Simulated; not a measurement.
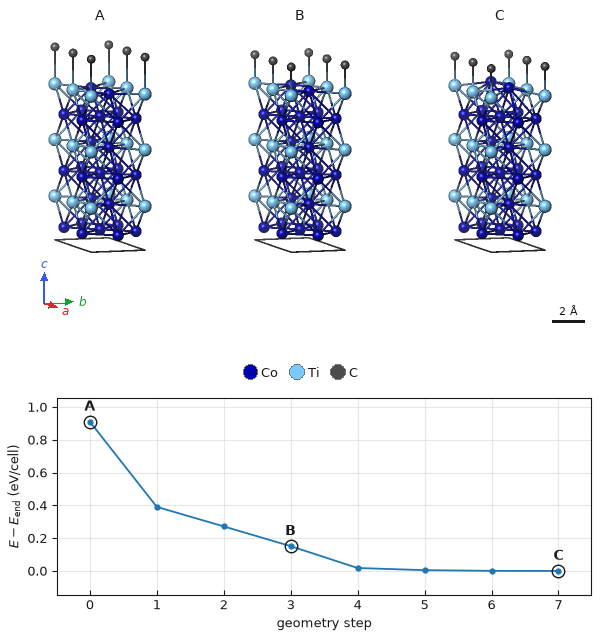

Frames of a constrained relaxation of a slab of composition Ti3Co9C (cut from the Pm-3m phase), marked on the history of the run. A ball-and-stick model of the 2 × 1 repeat of the cell, outlined in the plane, without the vacuum, seen slightly off an axis.

Case: C put at a top Ti site. The slab is the (1 0 0) face of TiCo3 with C on it. 6 atoms are held fixed.

Method: DFT PBE, scalar-relativistic, plane waves, PAW.

Input file:
```yaml
crystal:
  lattice:
    - [3.6047343588, 0.0, 0.0]
    - [0.0, 3.6047343588, 0.0]
    - [0.0, 0.0, 28.011835897]
  atoms:
    - { symbol: Co, position: [0.0, 0.5, 0.3034431599], spin: 1.76 }
    - { symbol: Co, position: [0.5, 0.0, 0.3034431599], spin: 1.76 }
    - { symbol: Ti, position: [0.0, 0.0, 0.3677862178], spin: -0.5 }
    - { symbol: Co, position: [0.5, 0.5, 0.3677862178], spin: 1.2 }
    - { symbol: Co, position: [0.0, 0.5, 0.4321292758], spin: 1.11 }
    - { symbol: Co, position: [0.5, 0.0, 0.4321292758], spin: 1.11 }
    - { symbol: Ti, position: [0.0, 0.0, 0.496318912], spin: -0.41 }
    - { symbol: Co, position: [0.5, 0.5, 0.4970232797], spin: 1.16 }
    - { symbol: Co, position: [0.0, 0.5, 0.561322258], spin: 1.07 }
    - { symbol: Co, position: [0.5, 0.0, 0.561322258], spin: 1.07 }
    - { symbol: Ti, position: [0.0, 0.0, 0.6233804745], spin: -0.51 }
    - { symbol: Co, position: [0.5, 0.5, 0.6192157748], spin: 1.12 }
    - { symbol: C, position: [0.0, 0.0, 0.7076305754], spin: 2.0 }
basis:
  ecutwfc: 420
kpoints:
  mp_grid: { grid: [8, 8, 1] }
hamiltonian:
  xc: pbe
scf:
  occupations: { method: gaussian, width: 0.1 }
output:
  forces: true
  eigenvalues: true
  populations: true
  write_density: true
  write_potential: true
  elf: true
  volumetric_format: npy
magnetization:
  spin_polarized: true
relax:
  adjacent_minimum: "off"
  f_tol: 0.03
  max_steps: 70
  constraints: [{ sites: [0, 1, 2, 3, 4, 5] }]
efield:
  axis: 3
  dipole_correction: true
  ramp_width: 0.04
```

Launched with:
```bash
dft run input.yaml --threads 4 --pin off --max-ram 10240MiB --backend cpu --events-out ev --progress --plain --runs-dir out
```

Describe the path.

The energy falls by 0.911 eV per cell of the calculation in 7 geometry steps. Largest force component left free by the constraints: 2.1 eV/Å at the start, 0.004 eV/Å at the end. The atom that moves furthest is C13 (0.59 Å along the normal (−c)). Largest moves by element: C 0.59 Å, Co 0.38 Å, Ti 0.12 Å. The cell stays as it was. Among the contacts that change: Ti11–C13 2.360 → 1.883 Å, Co10–Co12 2.425 → 2.718 Å, Co10–Ti11 2.504 → 2.443 Å, Ti11–Co12 2.552 → 2.578 Å. From step 0 to 3: C13 moves most (0.50 Å), energy −0.760 eV per cell of the calculation. From step 3 to 7: Co12 moves most (0.21 Å), energy −0.151 eV per cell of the calculation.

```json
{"step": "0", "E − E(0), meV/atom": "0.00", "largest force component, eV/Å": "2.1204"}
{"step": "1", "E − E(0), meV/atom": "-40.00", "largest force component, eV/Å": "1.6408"}
{"step": "2", "E − E(0), meV/atom": "-49.16", "largest force component, eV/Å": "1.2007"}
{"step": "3", "E − E(0), meV/atom": "-58.43", "largest force component, eV/Å": "1.7762"}
{"step": "4", "E − E(0), meV/atom": "-68.68", "largest force component, eV/Å": "0.3442"}
{"step": "5", "E − E(0), meV/atom": "-69.69", "largest force component, eV/Å": "0.1204"}
{"step": "6", "E − E(0), meV/atom": "-70.02", "largest force component, eV/Å": "0.0354"}
{"step": "7", "E − E(0), meV/atom": "-70.06", "largest force component, eV/Å": "0.0040"}
```

Limits of the set-up: the periodic images lie only 3.6 Å apart, so the values are limited by the cell's size.

The PBE relaxation behind this (13 atoms in its input) took 4.2 min of wall time on 4 threads of Intel Xeon 6975P-C (Granite Rapids), with a peak memory of 1.9 GiB. The host was shared, so the time is rough. The program was a development build.
